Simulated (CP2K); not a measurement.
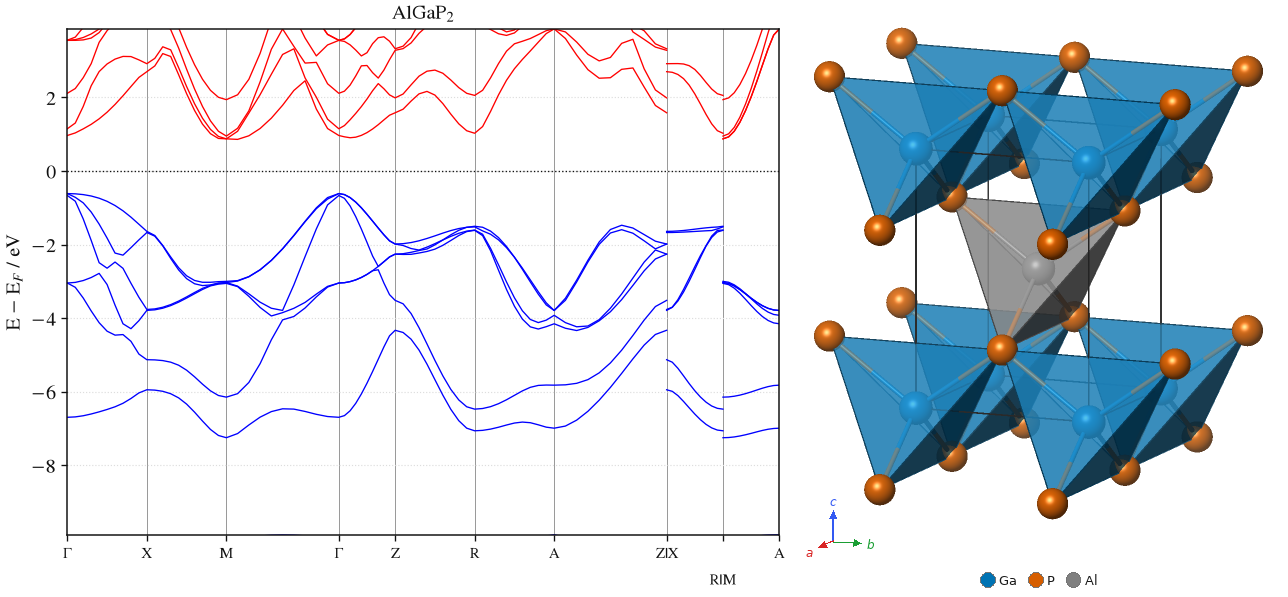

Band structure, beside the structure. Energies are counted from the Fermi level.

The material is AlGaP₂, space group P-4m2 (No. 115), 4 atoms in the cell; a = 3.865 Å, c = 5.456 Å (tetragonal axes).

Method: PBEsol, POTENTIAL_UZH Ga GTH-PBE-q13, P GTH-PBE-q5, Al GTH-PBE-q3; TZVP-MOLOPT-PBE-GTH basis, no spin polarisation, no spin-orbit coupling, 7×7×5 k mesh (CP2K 2026.2).

### Is there a gap? Give its size, its kind and where the band edges lie.

A semiconductor. The gap along this path is 1.47 eV and indirect, from the valence-band top at Γ to the conduction-band bottom between M and Γ; the smallest direct gap is 1.57 eV, between Γ and Z. At M the lowest conduction band lies only 0.02 eV higher.

### What are the direct gaps at R, X and Γ?

The direct gaps are 2.53 eV at R, 4.34 eV at X and 1.58 eV at Γ.

The potentials were made for another functional. The basis of atomic orbitals isn't converged, which shifts gaps and empty levels. LDA, GGA and most meta-GGA functionals understate gaps. The cell comes from a database of computed structures, and whether it is the stable form of this composition wasn't checked.

The PBEsol band structure behind this (4 atoms in its input) needed 37 s of wall time on 3 MPI ranks of Arm Neoverse N1. Launch command: `OMP_NUM_THREADS=1 mpirun -n 3 cp2k.psmp -i algap2_bands.inp -o algap2_bands.out`. The host was shared with other jobs, which can slow a run.
